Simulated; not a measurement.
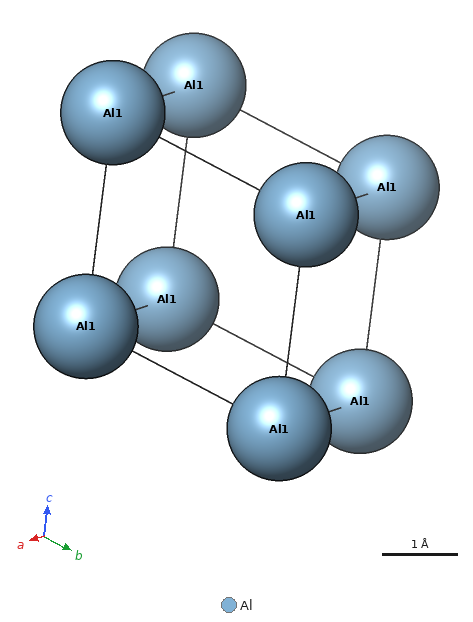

The input geometry of run 1 (spheres-only view of the cell of the calculation, seen slightly off an axis; atoms are numbered from 1 in the order of the input).

**What a change does: single-point calculation on Al**

System: Al (1 atom in the cell).
Method of run 1: DFT PBE, scalar-relativistic, plane waves, PAW, no spin polarisation.

The structure was made by swapping elements on the sites of another compound; it need not be a known phase. Text and figures count atoms from 1; the logs count them from 0 in places.

## The input, run 1
```yaml
crystal:
  lattice:
    - [-1.707557108, 1.707557108, 1.707557108]
    - [1.707557108, -1.707557108, 1.707557108]
    - [1.707557108, 1.707557108, -1.707557108]
  atoms:
    - { symbol: Al, position: [0.0, 0.0, 0.0] }
basis:
  ecutwfc: 420
kpoints:
  mp_grid: { grid: [18, 18, 18] }
hamiltonian:
  xc: pbe
scf:
  occupations: { method: gaussian, width: 0.1 }
output:
  forces: true
  stress: true
  eigenvalues: true
```

Hardware: 1 thread of an Arm (aarch64) CPU, shared host.

## Output, shortened to warnings, some set-up lines, iterations and results (run 1)
```
Basis set: ecut = 420 eV, 381 PW (Γ), exchange–correlation on 40×40×40 points (8 copies of the dense FFT grid, shifted against one another)
Symmetry: 48 space group operations
k-points: 195 of 5832
Initial density: superposition of atomic densities (neutral atoms: chi_scale 0, normalization atom), corrected by the library's trained network
[...]
SCF iter   1: F=—  HF=-537.325105 eV  |F-HF|=—  |Δ(HF+E_count)|=         —  Δρ=8.32e-4  dr2=1.53e-4  ethr=1.77e-3  ⟨swp⟩=4.8  Hψ=10206  notcnv=0
SCF iter   2: F=—  HF=-537.325075 eV  |F-HF|=—  |Δ(HF+E_count)|=   2.97e-5  Δρ=3.92e-4  dr2=3.29e-5  ethr=5.08e-6  ⟨swp⟩=1.4  Hψ=2815  notcnv=0
SCF iter   3: F=—  HF=-537.325096 eV  |F-HF|=—  |Δ(HF+E_count)|=   2.15e-5  Δρ=1.71e-5  dr2=5.78e-8  ethr=1.10e-6  ⟨swp⟩=2.0  Hψ=1389  notcnv=0
SCF iter   4: F=-537.325096 eV  HF=-537.325096 eV  |F-HF|=8.24e-10  |Δ(HF+E_count)|=   3.54e-9  Δρ=2.40e-6  dr2=6.52e-10  ethr=1.93e-9  ⟨swp⟩=2.0  Hψ=1398  notcnv=0
SCF iter   5: F=-537.325096 eV  HF=-537.325096 eV  |F-HF|=5.80e-12  |Δ(HF+E_count)|=  8.30e-10  Δρ=2.42e-7  dr2=7.78e-12  ethr=2.17e-11  ⟨swp⟩=2.0  Hψ=1396  notcnv=0
SCF iter   6: F=-537.325096 eV  HF=-537.325096 eV  |F-HF|=1.14e-13  |Δ(HF+E_count)|=  6.03e-12  Δρ=1.05e-8  dr2=1.56e-14  ethr=1.00e-12  ⟨swp⟩=2.0  Hψ=3828  notcnv=0
SCF 1 converged in 6 iterations: F = -537.325096 eV  dr2 = 1.56e-14
SCF converged after 6 iterations
Free energy (F): -537.325096 eV
Harris-Foulkes:  -537.325096 eV  (|F-HF|=1.14e-13)
Internal energy: -537.323025 eV  (E = F + TS)
E sigma→0 (E₀):  -537.324061 eV
Entropy (-TS):   -0.002072 eV (-2.072 meV/atom)
Fermi energy:    6.119061 eV
--- Per-component energies (eV) ---
  E_band       = 6.590932
  E_kinetic    = 20.143446
  E_local      = 6.829826  (includes V_loc(G=0)·N_el)
  E_nonlocal   = 10.348438
  E_hartree    = 0.074479
  E_xc         = -38.573112
  E_vxc        = -27.416865  (∫ρ·V_xc dr)
  E_paw        = -467.095255  (= ΣΔE_a)
  E_vpaw       = -3.462869  (= ΣTr[D̂ρ^β])
  E_aug_tail   = -0.000002  (compensation charges beyond the density's cutoff)
  E_ewald      = -69.050845
  E_smearing   = -0.002072  (= −TS)
  E_closure    = -0.000000  (closes the sum)
  Σ components = -537.325096   (vs F -537.325096, Δ=0.00e0)
--- Forces (eV/Å), atoms counted from 1 ---
  atom   1  Al    -0.00000000     0.00000000     0.00000000
  max |Σ_I F_I| component: 1.95e-32 eV/Å
--- Stress (GPa, compression-positive) ---
       -7.771907       0.000000       0.000000
        0.000000      -7.771907      -0.000000
        0.000000       0.000000      -7.771907
  P = ⅓ Tr σ = -7.7719 GPa (-77.719 kbar)
```

Run 2 used a changed input.

## The two runs side by side

| quantity | run 1 | run 2 |
| --- | --- | --- |
| outcome | converged | converged |
| free energy per atom (eV) | −537.3251 | −537.2966 |
| energy per atom, smearing taken to zero (eV) | −537.3241 | −537.2962 |
| gap on the mesh (eV) | 0.00 | 0.00 |
| pressure (GPa) | −7.77 | −7.51 |
| largest force (eV/Å) | 0.000 | 0.000 |
| SCF iterations | 6 | 6 |
| irreducible k-points | 195 | 29 |
| plane waves at Γ | 381 | 381 |

What was changed in the input?

The change (lines with − go, lines with + come):
```diff
-  mp_grid: { grid: [18, 18, 18] }
+  mp_grid: { grid: [8, 8, 8] }
```

The free energy of run 2 is 28.5 meV per atom higher, which measures how much it depends on this numerical setting. The pressure goes from −7.77 to −7.51 GPa. The number of SCF iterations is the same. The irreducible k-points go from 195 to 29.

## Output, shortened to warnings, some set-up lines, iterations and results (run 2)
```
Basis set: ecut = 420 eV, 381 PW (Γ), exchange–correlation on 40×40×40 points (8 copies of the dense FFT grid, shifted against one another)
Symmetry: 48 space group operations
k-points: 29 of 512
Initial density: superposition of atomic densities (neutral atoms: chi_scale 0, normalization atom), corrected by the library's trained network
[...]
SCF iter   1: F=—  HF=-537.296566 eV  |F-HF|=—  |Δ(HF+E_count)|=         —  Δρ=7.39e-4  dr2=1.16e-4  ethr=1.77e-3  ⟨swp⟩=4.6  Hψ=1512  notcnv=0
SCF iter   2: F=—  HF=-537.296546 eV  |F-HF|=—  |Δ(HF+E_count)|=   1.95e-5  Δρ=3.52e-4  dr2=2.55e-5  ethr=3.86e-6  ⟨swp⟩=1.4  Hψ=419  notcnv=0
SCF iter   3: F=—  HF=-537.296571 eV  |F-HF|=—  |Δ(HF+E_count)|=   2.46e-5  Δρ=1.70e-5  dr2=5.95e-8  ethr=8.49e-7  ⟨swp⟩=2.0  Hψ=214  notcnv=0
SCF iter   4: F=-537.296571 eV  HF=-537.296571 eV  |F-HF|=7.78e-10  |Δ(HF+E_count)|=   6.96e-9  Δρ=2.30e-6  dr2=5.70e-10  ethr=1.98e-9  ⟨swp⟩=2.0  Hψ=214  notcnv=0
SCF iter   5: F=-537.296571 eV  HF=-537.296571 eV  |F-HF|=4.55e-12  |Δ(HF+E_count)|=  8.24e-10  Δρ=2.41e-7  dr2=8.23e-12  ethr=1.90e-11  ⟨swp⟩=2.0  Hψ=214  notcnv=0
SCF iter   6: F=-537.296571 eV  HF=-537.296571 eV  |F-HF|=0.00e0  |Δ(HF+E_count)|=  5.00e-12  Δρ=1.05e-8  dr2=1.73e-14  ethr=1.00e-12  ⟨swp⟩=1.9  Hψ=562  notcnv=0
SCF 1 converged in 6 iterations: F = -537.296571 eV  dr2 = 1.73e-14
SCF converged after 6 iterations
Free energy (F): -537.296571 eV
Harris-Foulkes:  -537.296571 eV  (|F-HF|=0.00e0)
Internal energy: -537.295922 eV  (E = F + TS)
E sigma→0 (E₀):  -537.296246 eV
Entropy (-TS):   -0.000649 eV (-0.649 meV/atom)
Fermi energy:    6.112381 eV
--- Per-component energies (eV) ---
  E_band       = 6.619037
  E_kinetic    = 20.172896
  E_local      = 6.818358  (includes V_loc(G=0)·N_el)
  E_nonlocal   = 10.361529
  E_hartree    = 0.074979
  E_xc         = -38.574335
  E_vxc        = -27.417725  (∫ρ·V_xc dr)
  E_paw        = -467.098501  (= ΣΔE_a)
  E_vpaw       = -3.465975  (= ΣTr[D̂ρ^β])
  E_aug_tail   = -0.000002  (compensation charges beyond the density's cutoff)
  E_ewald      = -69.050845
  E_smearing   = -0.000649  (= −TS)
  E_closure    = 0.000000  (closes the sum)
  Σ components = -537.296571   (vs F -537.296571, Δ=0.00e0)
--- Forces (eV/Å), atoms counted from 1 ---
  atom   1  Al     0.00000000     0.00000000     0.00000000
  max |Σ_I F_I| component: 3.21e-33 eV/Å
--- Stress (GPa, compression-positive) ---
       -7.512628       0.000000      -0.000000
       -0.000000      -7.512628      -0.000000
        0.000000       0.000000      -7.512628
  P = ⅓ Tr σ = -7.5126 GPa (-75.126 kbar)
```

For run 1: The cell is under a tension of 7.8 GPa at this level, so it is not at its volume of zero pressure. For run 2: The cell is under a tension of 7.5 GPa at this level, so it is not at its volume of zero pressure.

Of two timed runs behind this (PBE single point), the shorter needed 0.37 s of wall time and the longer 1.4 s, on one thread (processor not recorded). The program was a development build.
